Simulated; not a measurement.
Input

```
crystal:
  lattice:
    - [-2.4580231377, 2.4580231377, 3.3909883729]
    - [2.4580231377, -2.4580231377, 3.3909883729]
    - [2.4580231377, 2.4580231377, -3.3909883729]
  atoms:
    - { symbol: Ag, position: [0.5, 0.5, 0.0] }
    - { symbol: Cl, position: [0.0, 0.0, 0.0] }
    - { symbol: O, position: [0.2969868819, 0.2969868819, 0.3402208667] }
    - { symbol: O, position: [0.7030131181, 0.0432339848, 0.0] }
    - { symbol: O, position: [0.9567660152, 0.9567660152, 0.6597791333] }
    - { symbol: O, position: [0.0432339848, 0.7030131181, 0.0] }
basis:
  ecutwfc: 420
kpoints:
  mp_grid: { grid: [8, 8, 8] }
hamiltonian:
  xc: pbesol
scf:
  occupations: { method: gaussian, width: 0.02 }
output:
  forces: true
  stress: true
  eigenvalues: true
  write_density: true
  write_potential: true
  elf: true
  volumetric_format: npy
relax:
  adjacent_minimum: "off"
  f_tol: 0.005
  max_steps: 80
  cell: { stress_tol: 0.05 }
```

Run with:

```sh
dft run input.yaml --threads 2 --pin off --max-ram 5120MiB --backend cpu --events-out ev --progress --plain --runs-dir out
```

Below, planes, directions and counts refer to the conventional cell (a = 4.89 Å, b = 4.89 Å, c = 6.85 Å, α = 90.00°, β = 90.00°, γ = 90.00°).

The fields are those of the run's last geometry, not of the input's.

Space group I-42m.

Method: DFT PBEsol, scalar-relativistic, plane waves, PAW.

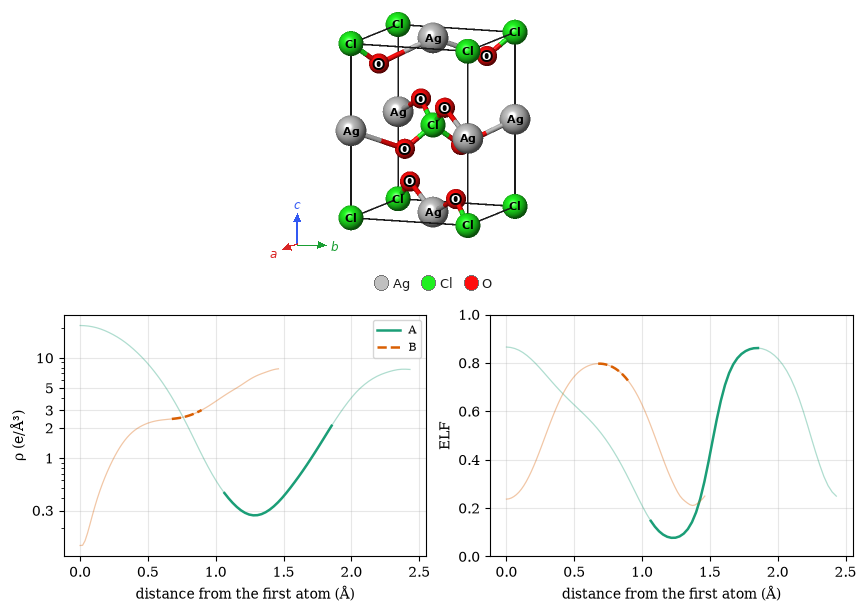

AgClO4. Valence charge density (pseudo) and ELF along straight lines between neighbouring atoms. Thin, pale parts lie inside the atomic spheres. The structure is drawn too.

Core electrons are frozen (PAW), and the valence fields are smoothed inside the atomic spheres.

**Which curve belongs to which contact (Ag–O and Cl–O)? The first atom named is at distance zero.**

Curve A: Ag–O (2.43 Å): the density is about 0.28 e/Å³ at the midpoint; the ELF is about 0.10 at the midpoint: no localised pair shows between them. Curve B: Cl–O (1.46 Å): ρ is about 2.5 e/Å³ halfway; the ELF peaks at about 0.80 between the atoms; a covalent bond.

Cost: a run of the PBEsol cell relaxation behind this (6 atoms in its input) took 2.7 min (wall time) on 2 threads of Intel Xeon at 2.5 GHz (Skylake/Cascade Lake), with a peak memory of 0.46 GiB. The host was shared, and the program was a development build.
